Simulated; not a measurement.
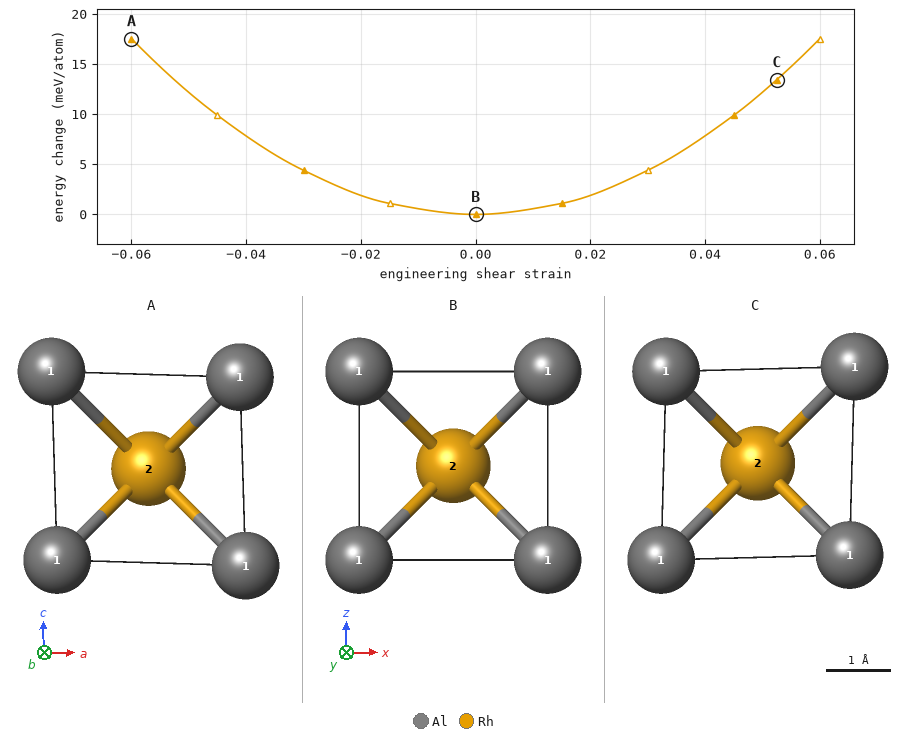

Energy scan for crystalline AlRh (Pm-3m), in which the cell is strained in shear in the xz plane, with the atoms kept at their fractional coordinates. x, y and z are the Cartesian axes of the input. The lettered frames are marked on the plot. Hollow markers are points alike by symmetry, not computed again. Style: ball-and-stick. Shown: the cell of the calculation, along the b axis.

Method: DFT PBEsol, scalar-relativistic, plane waves, PAW. (plane-wave cutoff 420 eV; k-point mesh 16 × 16 × 16; occupations gaussian; smearing width 0.15 eV; no spin polarisation). Energies (free energies at the smearing named) are counted from the cell as listed in its source, which wasn't relaxed.

**What does the scan show?**

Of the computed points the lowest is at the strain 0.00, 0.0 meV/atom. At the ends of the scan the energy is 17.6 meV/atom (−0.06) and 17.6 meV/atom (0.06). The unrelaxed reference is under a pressure of −1.1 GPa. The distortion takes the space group from Pm-3m to Cmmm. At the strain −0.06 the cell of the drawing goes a 2.977 → 2.979 Å, c 2.977 → 2.979 Å, β 90.0° → 93.4°.

Time and hardware: 6 of the runs behind this (PBEsol single point; inputs of 2 atoms) took 3.3 to 16 s of wall time each (median 12 s), on one thread (processor not recorded). Launch command: `dft run input.yaml --threads 1 --pin off --max-ram 1228MiB --backend cpu --events-out ev --progress --plain --runs-dir out`. The program was a development build.
